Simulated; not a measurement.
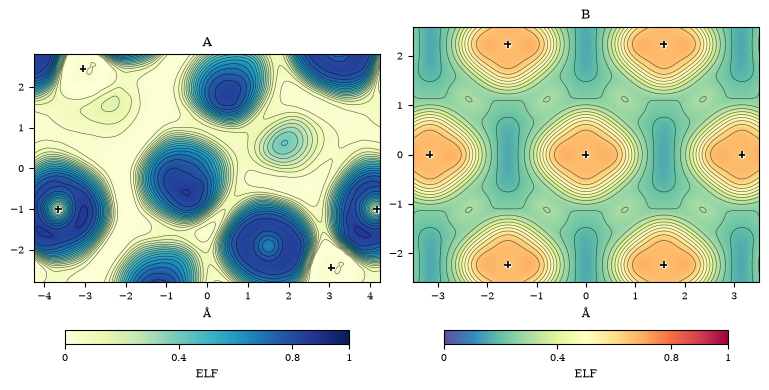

The ELF of 2 systems, each on a plane through atoms (crosses mark nuclei in the plane).

Theory: Kohn-Sham DFT of a periodic cell, BLYP with D4, built-in PAW.

System 1: Al2O3, the (111) plane of the conventional cell. Space group P-3m1; a cell that goes back to a database of computed crystals (as listed there, or changed since), not necessarily the ambient phase.

System 2: Pt, the (110) plane of the conventional cell. Space group Im-3m; a cell that goes back to a database of computed crystals (as listed there, or changed since), not necessarily the ambient phase.

```
Pt
1.0
     3.16123    0.00000    0.00000
     0.00000    3.16123    0.00000
     0.00000    0.00000    3.16123
Pt
2
Direct
  0.00000 0.00000 0.00000
  0.50000 0.50000 0.50000
```

**Which map belongs to which system?**

Panel A is system 1, Al2O3: the plane holds Al and O. Al–O (1.83 Å): the ELF peaks at about 0.85 in the valence shell of O, 0.7 Å from its nucleus, and is about 0.85 at the midpoint. Panel B is system 2, Pt: the plane holds Pt. Pt–Pt (2.74 Å): the ELF is about 0.30 at the midpoint; no localised pair shows between them.

Of two timed runs behind this (BLYP+D4 cell relaxation), the shorter took 2.6 s of wall time and the longer 30 s, on 1 to 2 threads of Arm Neoverse V2 or Intel Xeon at 2.3 GHz. The hosts were shared, so the times are rough. The program was a development build.
